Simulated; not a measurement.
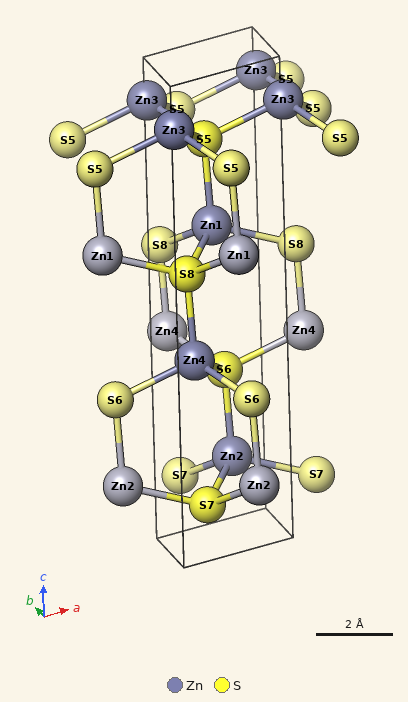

The structure (ball-and-stick view of the reduced cell, seen slightly off an axis; neighbours outside the cell are drawn fainter; atoms are numbered from 1 in the order of the input).

**Single-point calculation of ZnS**

ZnS (R3m, 8 atoms in the cell), computed with DFT PBE, scalar-relativistic, plane waves, PAW, no spin polarisation.

The structure derives from an entry of the Crystallography Open Database. It belongs to a series of runs on one base structure; here: the crystal above the cut slid by 0.6667 of the vector 1 a1 + 1 a2 (6.661 Å). Figures and captions count atoms from 1; the log counts them from 0 in places.

The input
```yaml
crystal:
  lattice:
    - [-3.8454929872, 0.0, 0.0]
    - [-1.9227464936, -3.330294617, 0.0]
    - [-3.8456852619, -2.2203074212, 12.6106666151]
  atoms:
    - { symbol: Zn, position: [-0.1042618087, -0.1042618087, 0.6563598951] }
    - { symbol: Zn, position: [0.2290881913, 0.2290881913, 0.1563598951] }
    - { symbol: Zn, position: [0.0623965246, 0.0623965246, 0.9063598951] }
    - { symbol: Zn, position: [0.3957465246, 0.3957465246, 0.4063598951] }
    - { symbol: S, position: [-0.2291215246, -0.2291215246, 0.8436401049] }
    - { symbol: S, position: [0.1042284754, 0.1042284754, 0.3436401049] }
    - { symbol: S, position: [0.6042368087, 0.6042368087, 0.0936401049] }
    - { symbol: S, position: [0.2708868087, 0.2708868087, 0.5936401049] }
basis:
  ecutwfc: 420
kpoints:
  mp_grid: { grid: [8, 8, 2] }
hamiltonian:
  xc: pbe
scf:
  occupations: { method: gaussian, width: 0.05 }
output:
  forces: true
  stress: true
  eigenvalues: true
  write_density: true
  write_potential: true
  elf: true
  volumetric_format: npy
```

Run on 2 threads of Intel Xeon @ 2.50GHz (Skylake/Cascade Lake), 192 GiB of memory available, shared host.

Launch command:
```bash
dft run input.yaml --threads 2 --pin off --max-ram 5120MiB --backend cpu --events-out ev --progress --plain --runs-dir out
```

What the program printed
```
Engine: dft, x86_64-unknown-linux-gnu
Pseudopotentials: kind: paw
Pseudopotential: Zn, paw, valence charge 12, recommended cutoff 420 eV (normal), Zn.paw
Pseudopotential: S, paw, valence charge 6, recommended cutoff 420 eV (normal), S.paw
Functional definition: PBE
  parameter kappa = 0.804
  parameter beta = 0.06672455060314922
  exchange = pbe_x(kappa = kappa, mu = beta*pi^2/3)
  correlation = pbe_c(beta = beta)
Crystal: 8 atoms, lattice volume = 161.500 Å³
Basis set: ecut = 420 eV, 3127 PW (Γ), exchange–correlation on 54×54×180 points (8 copies of the dense FFT grid, shifted against one another)
Bands: 44, of which v1, the nominal top of the filled ones, is band 36 counted from 1 (35 counted from 0)
Symmetry: 2 space group operations
Space group: Cm (ITA 8), of the structure as read, at distance tolerance 5.4e-5 Å
k-points: 42 of 128 (time reversal used)
Non-local potential: Zn, projectors of the file, l = 0: 2, l = 1: 2, l = 2: 3, l = 3: 1
Non-local potential: S, projectors of the file, l = 0: 2, l = 1: 2, l = 2: 2
PAW form: soft (Blöchl's): semilocal exchange-correlation on the pseudo side does not see the compensation charge
PAW one-centre angular grid: Zn, 590 points (default); XC on 64 Gauss nodes
PAW one-centre angular grid: S, 110 points (default); XC on 64 Gauss nodes
Initial density: superposition of atomic densities (neutral atoms: chi_scale 0, normalization atom), corrected by the library's trained network
Initial wavefunctions: pseudopotential atomic-orbital guess
Functional: x = pbe(κ = 0.804, μ = 0.2195149727645171), c = pbe(β = 0.06672455060314922)
SCF iter   1: F=—  HF=-16889.895529 eV  |F-HF|=—  |Δ(HF+E_count)|=         —  Δρ=1.56e-3  dr2=1.03e-2  ethr=1.77e-3  ⟨swp⟩=8.2  Hψ=7963  notcnv=0  defer=22
preconditioner: auto → Resta (q_TF=auto, 2.385 Å⁻¹)  ε∞=6.8  [insulator: Δε(μ)=1.166 eV  Ē_g=10.331 eV  σ=0.050 eV  W_gap=1.00  n_scr=44 (ndim 8)  ℏωp=24.8 eV  f_vac=0.034  D(μ)=0.00/eV (n_scr^D=0)  ε∞_Penn≈6.8]
SCF iter   2: F=—  HF=-16889.895531 eV  |F-HF|=—  |Δ(HF+E_count)|=   2.32e-6  Δρ=8.81e-4  dr2=3.42e-3  ethr=1.44e-5  ⟨swp⟩=2.1  Hψ=3138  notcnv=0  defer=56
SCF iter   3: F=—  HF=-16889.895448 eV  |F-HF|=—  |Δ(HF+E_count)|=   8.30e-5  Δρ=8.64e-4  dr2=8.69e-4  ethr=4.74e-6  ⟨swp⟩=2.0  Hψ=3073  notcnv=0  defer=56
SCF iter   4: F=—  HF=-16889.894991 eV  |F-HF|=—  |Δ(HF+E_count)|=   4.57e-4  Δρ=1.87e-4  dr2=1.22e-4  ethr=1.21e-6  ⟨swp⟩=2.0  Hψ=3059  notcnv=0  defer=56
SCF iter   5: F=—  HF=-16889.894988 eV  |F-HF|=—  |Δ(HF+E_count)|=   2.60e-6  Δρ=7.37e-5  dr2=1.79e-5  ethr=1.69e-7  ⟨swp⟩=2.0  Hψ=3101  notcnv=0  defer=56
SCF iter   6: F=—  HF=-16889.894980 eV  |F-HF|=—  |Δ(HF+E_count)|=   8.27e-6  Δρ=4.25e-5  dr2=2.88e-6  ethr=2.48e-8  ⟨swp⟩=2.0  Hψ=3087  notcnv=0  defer=58
SCF iter   7: F=—  HF=-16889.894981 eV  |F-HF|=—  |Δ(HF+E_count)|=   5.30e-7  Δρ=3.36e-5  dr2=1.22e-6  ethr=4.00e-9  ⟨swp⟩=2.0  Hψ=3056  notcnv=0  defer=62
SCF iter   8: F=—  HF=-16889.894980 eV  |F-HF|=—  |Δ(HF+E_count)|=   2.11e-7  Δρ=1.27e-5  dr2=2.31e-7  ethr=1.69e-9  ⟨swp⟩=2.0  Hψ=2793  notcnv=0  defer=62
SCF iter   9: F=-16889.894980 eV  HF=-16889.894980 eV  |F-HF|=4.34e-9  |Δ(HF+E_count)|=   6.10e-8  Δρ=3.48e-6  dr2=1.99e-8  ethr=1.39e-10  ⟨swp⟩=14.1  Hψ=13799  notcnv=0
SCF 1 converged in 9 iterations: F = -16889.894980 eV  dr2 = 1.99e-8
  greatest PAW one-centre occupation: 0.986 electrons in one spin orbital (limit 2), on the Zn atom at site 2 (counted from 0), in its partial waves of l = 2
```

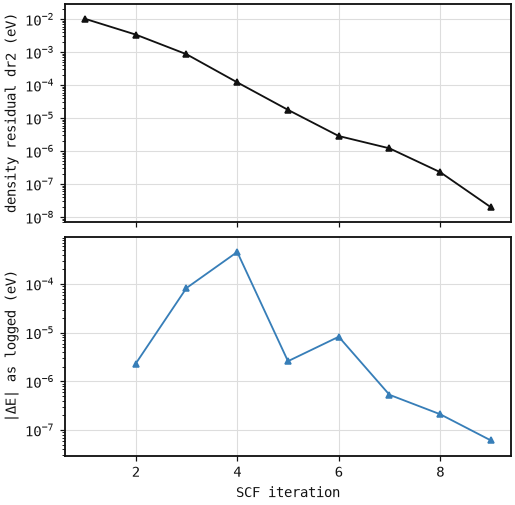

Convergence of the self-consistent field: density residual dr2 and size of the energy change against the SCF iteration. The residual falls at every step.

```
SCF converged after 9 iterations
Free energy (F): -16889.894980 eV
Harris-Foulkes:  -16889.894980 eV  (|F-HF|=4.34e-9)
Internal energy: -16889.894980 eV  (E = F + TS)
E sigma→0 (E₀):  -16889.894980 eV
Fermi energy:    6.374101 eV
--- Per-component energies (eV) ---
  E_band       = 6.501250
  E_kinetic    = 950.135875
  E_local      = -8183.161314  (includes V_loc(G=0)·N_el)
  E_nonlocal   = 2573.223470
  E_hartree    = 3417.583057
  E_xc         = -935.376914
  E_vxc        = -555.234114  (∫ρ·V_xc dr)
  E_paw        = -9716.458734  (= ΣΔE_a)
  E_vpaw       = -1613.628915  (= ΣTr[D̂ρ^β])
  E_aug_tail   = -0.001419  (compensation charges beyond the density's cutoff)
  E_ewald      = -4995.839000
  E_smearing   = -0.000000  (= −TS)
  E_closure    = 0.000000  (closes the sum)
  Σ components = -16889.894980   (vs F -16889.894980, Δ=0.00e0)
--- Forces (eV/Å), atoms counted from 1 ---
  atom   1  Zn    -0.00002244    -0.00001296    -0.21971682
  atom   2  Zn    -0.00006937    -0.00004005     0.13873179
  atom   3  Zn     0.00018065     0.00010430    -0.10016422
  atom   4  Zn    -0.00014525    -0.00008386    -0.21937374
  atom   5  S     -0.00032389    -0.00018700    -0.19051986
  atom   6  S      0.00027913     0.00016116     0.24839681
  atom   7  S      0.00008056     0.00004651     0.16806241
  atom   8  S      0.00002064     0.00001191     0.17460085
  max |Σ_I F_I| component: 1.72e-5 eV/Å
--- Stress (GPa, compression-positive) ---
       -1.420035      -0.000373      -0.002606
       -0.000373      -1.419604      -0.001505
       -0.002606      -0.001505       2.368219
  P = ⅓ Tr σ = -0.1571 GPa (-1.571 kbar)
--- Band table (eV; the first three rows and the last of 42) ---
  k-point 0: bands = ["-7.7364", "-7.1318", "-6.7900", "-6.2540", "-1.3474", "-1.3474", "-1.2099", "-0.9687", "-0.9687", "-0.7665", "-0.7665", "-0.6979", "-0.4552", "-0.4552", "-0.4313", "-0.3692", "-0.3692", "-0.3031", "-0.3031", "-0.0522", "-0.0522", "-0.0031", "0.0910", "0.0910", "0.5191", "2.6222", "3.0527", "4.4256", "4.4256", "4.9661", "4.9661", "5.3756", "5.3756", "5.7144", "5.7144", "5.8098", "6.9384", "8.4567", "8.9442", "9.1867", "11.4742", "11.4742", "11.4765", "11.9593"]
  k-point 1: bands = ["-7.7282", "-7.1835", "-6.7122", "-6.2896", "-1.3474", "-1.3474", "-1.2104", "-0.9687", "-0.9687", "-0.7665", "-0.7665", "-0.6913", "-0.4551", "-0.4551", "-0.3963", "-0.3693", "-0.3693", "-0.3031", "-0.3031", "-0.2061", "-0.0521", "-0.0521", "0.0909", "0.0909", "1.1243", "1.5523", "4.2698", "4.4196", "4.4196", "4.8952", "5.0059", "5.0059", "5.3149", "5.3149", "5.7416", "5.7416", "7.3455", "8.5607", "8.7473", "9.1812", "11.4644", "11.4644", "11.5207", "12.2070"]
  k-point 2: bands = ["-7.6455", "-7.0513", "-6.7008", "-6.1846", "-1.3447", "-1.3240", "-1.1914", "-0.9728", "-0.9672", "-0.7653", "-0.7425", "-0.6833", "-0.4545", "-0.4314", "-0.4177", "-0.3717", "-0.3683", "-0.2979", "-0.2781", "-0.0668", "-0.0513", "-0.0184", "0.0924", "0.0935", "0.6895", "2.4690", "3.1102", "3.7271", "4.2184", "4.2338", "4.6780", "4.7738", "4.9033", "5.1820", "5.5670", "5.7548", "7.7619", "9.0556", "9.5475", "9.8107", "10.6488", "11.4968", "11.6965", "11.8703"]
  k-point 41: bands = ["-7.0314", "-6.4826", "-6.1592", "-5.7182", "-1.2640", "-1.2081", "-0.9820", "-0.9167", "-0.9023", "-0.7231", "-0.6191", "-0.4555", "-0.4066", "-0.3690", "-0.3285", "-0.3061", "-0.2286", "-0.1475", "-0.1442", "-0.0519", "-0.0081", "0.1312", "0.1495", "0.2149", "0.4146", "0.8313", "1.0306", "1.5489", "2.5287", "3.2357", "3.6873", "3.7544", "3.9930", "4.3696", "4.7353", "5.0338", "7.6126", "9.2331", "9.3481", "9.5283", "9.8404", "11.0542", "11.2628", "12.5665"]
```

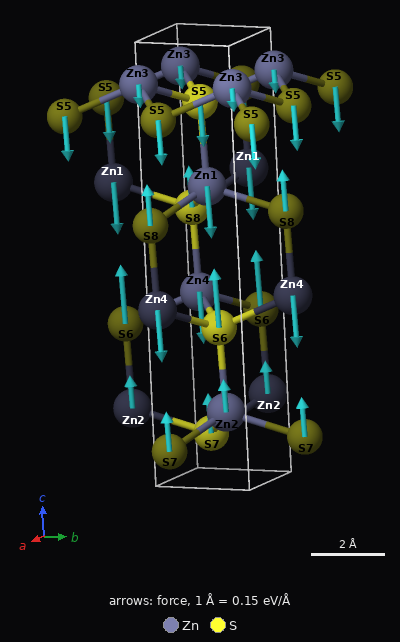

Forces on the atoms as teal arrows (ball-and-stick view of the reduced cell, seen slightly off an axis; neighbours outside the cell are drawn fainter; atoms are numbered from 1 in the order of the input). The largest act on S6 (0.25 eV/Å); Zn1, Zn4 (0.22 eV/Å); S5 (0.19 eV/Å); S8 (0.17 eV/Å), among others. The geometry is not a stationary point of this energy.

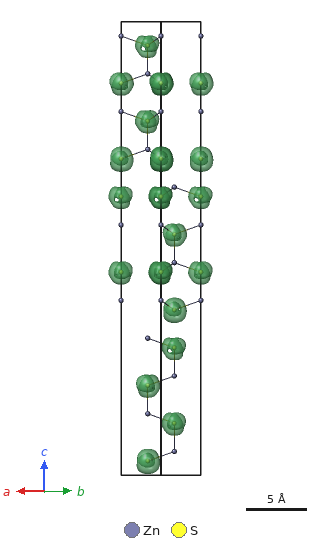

Isosurface of the electron localisation function at 0.8 (green), seen along [110]. Only the valence region is drawn (cores and ρ < 0.01 e/Å³ removed). Sticks mark near contacts. The outline is the cell set on symmetry axes. Profiles from the grid: Zn–S (2.36 Å): the ELF is about 0.55 at the midpoint. The plotted fields are those of the smooth pseudo-waves, so they aren't physical inside the PAW spheres.

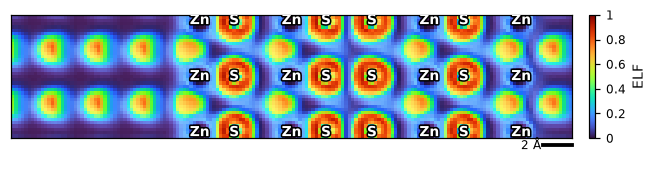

ELF on the (11̄0) plane of the conventional cell. Zn–S (2.36 Å): the ELF is about 0.55 at the midpoint.

Results in brief

| quantity | value |
| --- | --- |
| outcome | converged |
| space group (tolerance 0.01 Å) | R3m (160) |
| electrons treated | 72 |
| free energy | −16889.8950 eV |
| Fermi energy | 6.374 eV |
| gap on the k-point mesh | 1.13 eV |
| pressure | −0.16 GPa |
| largest force (length of the vector) | 0.248 eV/Å |
| wall time | 23 s (CPU time 46 s) |
| peak memory | 0.58 GiB |
